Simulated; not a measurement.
A periodic structure is given below.

```
Se Pt
1.0
     3.89221    0.00000    0.00000
    -1.94610    3.21024    0.00000
     0.00000    0.00000   31.12162
Se Pt
2 1
Direct
  0.66201 0.32402 0.45904
  0.33799 0.67598 0.54096
  0.00000 0.00000 0.50000
```

> What does this file describe?

It has the composition PtSe2. Atoms per cell: 3 (1 Pt, 2 Se). The polyhedra are PtSe6 octahedra; they share edges. The Se atoms are each bonded to three Pt in a trigonal pyramidal arrangement at 2.52 to 2.55 Å. Around each Pt lie six Se in a distorted octahedral arrangement at 2.52 to 2.55 Å. The contacts within bonding distance build PtSe2 layers parallel to (001).

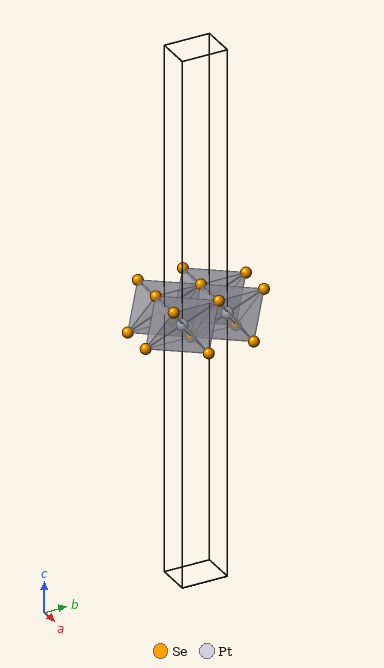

A polyhedral rendering, viewed slightly off an axis. The simulation cell is drawn as a box. A few atoms beyond the faces are included.

Starting structure: a structure based on an entry of the Crystallography Open Database, from which a slab or single sheet was cut. The cell was then strained or its atoms displaced on purpose. The atoms were relaxed in a fixed cell with DFT PBE+D3(BJ), scalar-relativistic, plane waves, PAW.

The PBE+D3(BJ) relaxation behind this (3 atoms in its input) took 58 s (wall time) on 2 threads of Arm Neoverse V2, with a peak memory of 0.81 GiB. Command: `dft run input.yaml --threads 2 --pin off --max-ram 5120MiB --backend cpu --events-out ev --progress --plain --runs-dir out`. The host was shared, so the time is rough. The program was a development build.
